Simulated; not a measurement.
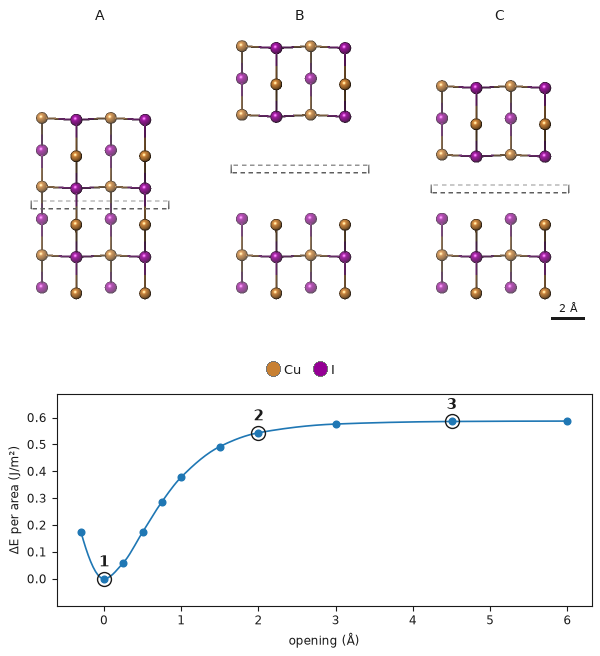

A crystal of CuI (Pc): the crystal is pulled apart rigidly along the normal of the (0 −1 0) plane of the conventional cell, at a cut between a plane of Cu/I below and one of Cu/I above, 2.15 Å apart. One cut stands in each cell, which starts 8.6 Å high; nothing is relaxed, and the dashed outline marks the cut. The frames are shuffled; the numbered points of the plot belong to them. A ball-and-stick model of the layers on both sides of the cut, seen from the side, nearly along the cut plane.

Theory: DFT PBE, scalar-relativistic, plane waves, PAW. Set-up: plane-wave cutoff 420 eV; k-point mesh 5 × 6 × 3; occupations gaussian; smearing width 0.05 eV; no spin polarisation. Energies (free energies at the smearing named) are counted from the relaxed crystal.

Question: Match the frames to the points.

Answer: Point 1 is frame A (the opening 0.00 Å, 0.000 J/m²); 2 is frame C (the opening 2.00 Å, 0.543 J/m²); 3 is frame B (the opening 4.50 Å, 0.585 J/m²). At the widest opening, 6.00 Å, the energy has risen by 0.587 J/m², where the curve has levelled off: this is the ideal work of separation, the sum of the two unrelaxed surface energies of a slab 8.6 Å thick. The steepest rise lies between 0.25 Å and 0.50 Å, with a mean traction of about 4.6 GPa. Pressing the cut together by 0.30 Å costs 0.175 J/m².

Timing: 11 of the runs behind this (PBE single point; inputs of 8 atoms) needed 24 to 56 s of wall time each (median 41 s), on 2 threads of AMD EPYC 7B13 (Zen 3). Launch command: `dft run input.yaml --threads 2 --pin off --max-ram 5120MiB --backend cpu --events-out ev --progress --plain --runs-dir out`. The hosts were shared, and the program was a development build.
